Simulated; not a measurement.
System: Mg.

Computed with an electronic-structure code: structures of one element relaxed from several starts, energies per atom over the lowest found; plane waves with PAW datasets, scalar-relativistic, 0 K, zero pressure, differences under 4 meV/atom not resolved, mostly without spin and no moment found where it was tried; k meshes differ from cell to cell, which blurs steps of a few meV. Level: PBEsol.

- wave cutoff: 420 eV

The lowest cell of each common structure type is shown, the nine lowest types at most, among those that were run; symmetric cells are held by their symmetry and may be saddle points.

Predict the energies of relaxed structures above the lowest found. The cases: fcc; bcc; beta-tin; hcp; 9R (Sm type); simple hexagonal; A15; dhcp; omega.

Hcp and 9R (Sm type) lie lowest, within the 4 meV/atom that isn't resolved; among the types shown, next comes dhcp, from 6.0 meV/atom up. In rising order: hcp (0.0) and 9R (Sm type) (3.0), within 4 of each other; dhcp (6.0); fcc (14.2); bcc (29.3); A15 (45.7); omega (59.1); simple hexagonal (236.7); beta-tin (278.0), in meV/atom.

```
       structure  energy above the lowest (meV/atom)  volume per atom (Å³)
             fcc                                14.2                 22.69
             bcc                                29.3                 22.50
        beta-tin                               278.0                 25.14
             hcp                                 0.0                 22.51
    9R (Sm type)                                 3.0                 22.56
simple hexagonal                               236.7                 24.97
             A15                                45.7                 22.98
            dhcp                                 6.0                 22.58
           omega                                59.1                 22.80
```

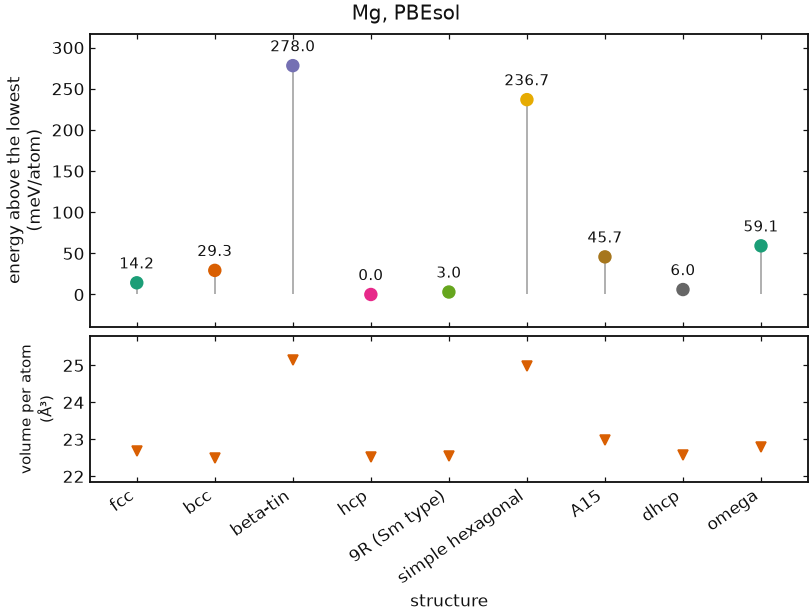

Limits of the calculation: lowest is a tie; the lowest cell of this level need not be the phase observed; 2 cells of other types, from 29 meV/atom up, lie in this range and aren't shown.

Time and hardware: 14 timed runs behind this (PBEsol cell relaxation) took 8.5 s to 8.2 min of wall time each (median 39 s), on one thread of Arm Neoverse V1 (where recorded). Some hosts were shared, and the program was a development build.
